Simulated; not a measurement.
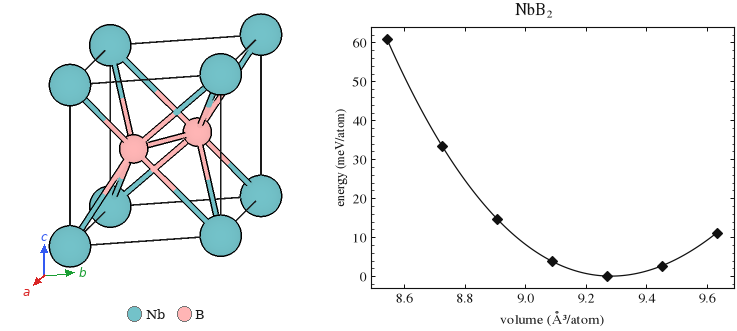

The figure shows the energy against volume for NbB₂, space group P6/mmm (No. 191). The conventional cell is drawn beside the plot.

Cell as given: a = 3.086 Å, b = 3.086 Å, c = 3.306 Å, α = 90.00°, β = 90.00°, γ = 120.00°; 3 atoms.

How it was computed, with an electronic-structure code: plane-wave DFT, no spin polarisation; energies at scaled volumes of the given cell, shape and fractions fixed, counted from the fit's minimum, third-order Birch-Murnaghan fit. Level: PBE.

- k mesh: 10×10×8
- occupations: Fermi–Dirac
- smearing width: 0.05 eV
- potentials: built-in PAW
- wave cutoff: 420 eV
- density cutoff: 1680 eV

This calculation gives: equilibrium volume 9.28 Å³/atom and bulk modulus 288 GPa.

Now Nb is replaced by Zr on all its sites, which gives ZrB₂ in the same structure. Predict the effect.

The equilibrium volume rises from 9.28 to 10.28 Å³/atom (+11 %) and the bulk modulus falls from 288 to 239 GPa (−17 %).

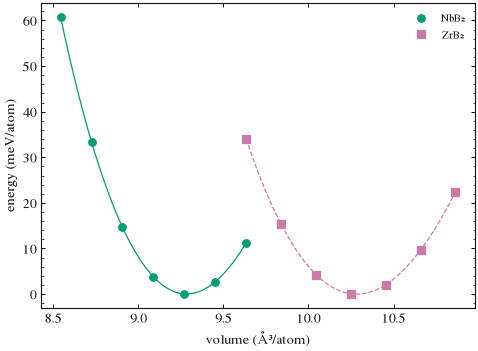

The two results together.

For both, limits of the calculation: the atomic fractions, and in a volume scan the shape, are frozen while scaling, which makes layered, chain and framework solids too stiff.

V0 and the bulk modulus come from third-order Birch–Murnaghan fits.

Timing: of two timed runs behind this (PBE equation of state; inputs of 3 atoms), the shorter needed 11 s of wall time and the longer 14 s, on one thread of Intel Xeon at 2.3 GHz. The hosts were shared, and the program was a development build.
